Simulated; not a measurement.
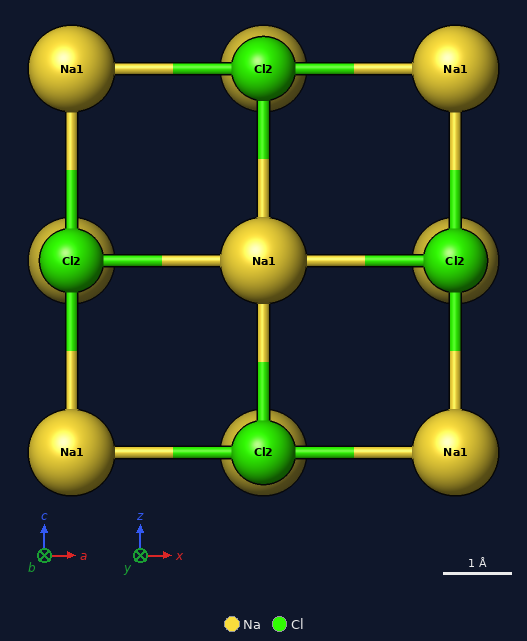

Energy scan for a crystal of NaCl (Fm-3m), in which the cell is strained equally along x and y and separately along z, with the atoms kept at their fractional coordinates. x, y and z are the Cartesian axes of the input. The picture shows the reference cell. A ball-and-stick model of the conventional cell (4 times the calculation's cell), seen along the b axis. Lengths and directions refer to the drawn axes.

Computed with an electronic-structure code, DFT PBEsol, scalar-relativistic, plane waves, PAW. Set-up: plane-wave cutoff 420 eV; k-point mesh 8 × 8 × 8; occupations gaussian; smearing width 0.05 eV; no spin polarisation. Energies (free energies at the smearing named) are counted from the cell as listed in its source, which wasn't relaxed.

Input file:
```yaml
crystal:
  lattice:
    - [0.0, 2.83175, 2.83175]
    - [2.83175, 0.0, 2.83175]
    - [2.83175, 2.83175, 0.0]
  atoms:
    - { symbol: Na, position: [0.0, 0.0, 0.0] }
    - { symbol: Cl, position: [0.5, 0.5, 0.5] }
basis:
  ecutwfc: 420
kpoints:
  mp_grid: { grid: [8, 8, 8] }
hamiltonian:
  xc: pbesol
scf:
  occupations: { method: gaussian, width: 0.05 }
output:
  forces: true
  stress: true
  eigenvalues: true
```

Run as
```bash
dft run input.yaml --threads 1 --pin off --max-ram 2560MiB --backend cpu --events-out ev --progress --plain --runs-dir out
```

Predict the energy profile on a grid with rows −0.080, −0.040, 0.000, 0.040, 0.080 and columns −0.080, −0.040, 0.000, 0.040, 0.080 (strain along x and y; strain along z).

Rows: strain along x and y; columns: strain along z; values in meV/atom.

```
        −0.080  −0.040  0.000  0.040  0.080
−0.080   100.4    68.6   56.2   55.6   61.7
−0.040    39.6    13.6    6.5   10.5   20.8
 0.000    22.0     1.9    0.0    8.8   23.2
 0.040    31.0    16.5   19.8   33.2   52.0
 0.080    55.6    46.4   54.7   72.9   95.9
```

In pairs of (strain along x and y; strain along z): the lowest computed point lies at (0.000, 0.000) (0.0 meV/atom), the highest at (−0.080, −0.080) (100.4 meV/atom). The valley is tilted: raising the in-plane strain is made harder by raising the strain along z. Over the ranges scanned the energy rises more along the first axis, the in-plane strain. The pressure runs from −3.7 GPa at (0.080, 0.080) to 9.4 GPa at (−0.080, −0.080).

Timing: 25 of the runs behind this (PBEsol single point; inputs of 2 atoms) needed 0.87 to 2.3 s of wall time each (median 1.6 s), on one thread of Arm Neoverse V2. The hosts were shared, so the times are rough. The program was a development build.
